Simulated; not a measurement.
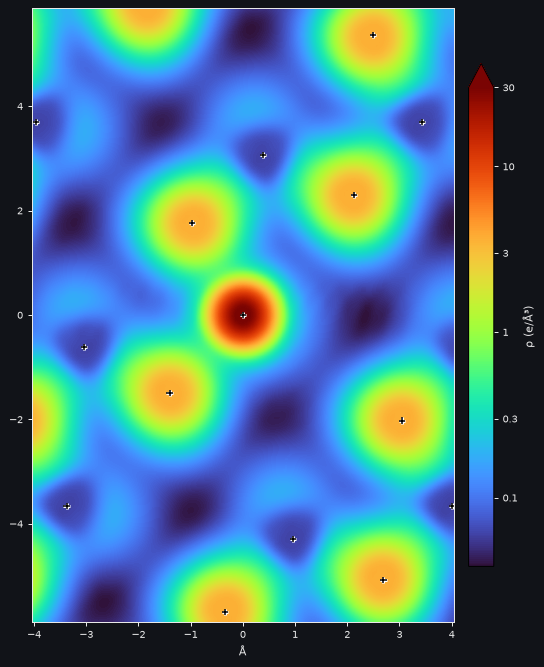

The valence charge density (pseudo) on a plane through atoms (crosses mark nuclei in the plane).

Method: DFT PBE, scalar-relativistic, plane waves, PAW.

Candidates:
A. Cu, a = 3.63 Å, b = 3.63 Å, c = 3.63 Å, α = 90.00°, β = 90.00°, γ = 90.00°. Space group Fm-3m; a structure from a database of computed crystals, not necessarily the ambient phase; computed without spin polarisation.
B. Al₁₇FeN₁₈ (cell charge −1, with a compensating background) (cell with a defect), a = 7.39 Å, b = 7.39 Å, c = 7.39 Å, α = 78.93°, β = 78.93°, γ = 78.93°. Spin-polarised.
C. Mg, a = 3.21 Å, b = 3.21 Å, c = 5.15 Å, α = 90.00°, β = 90.00°, γ = 120.00°. Space group P6₃/mmc; a structure from a database of computed crystals, not necessarily the ambient phase.

Question: Which candidate gave the map?

Answer: Candidate B: Al₁₇FeN₁₈ on the (101̄) plane of the calculation cell, which holds Fe, Al and N. Al–N (1.88 Å): the density is about 0.7 e/Å³ at the midpoint. Fe–N (2.01 Å): ρ is about 0.64 e/Å³ halfway.

Wall-clock times: PBE cell relaxation (2 runs), 6.6 to 7.4 s each on 4 to 8 threads; PBE relaxation (36 atoms), 3.6 min on 4 threads. They ran on Intel Xeon at 2.7 GHz. The times give a sense of scale, and aren't a controlled comparison. The hosts were shared, so the times are rough. The program was a development build.
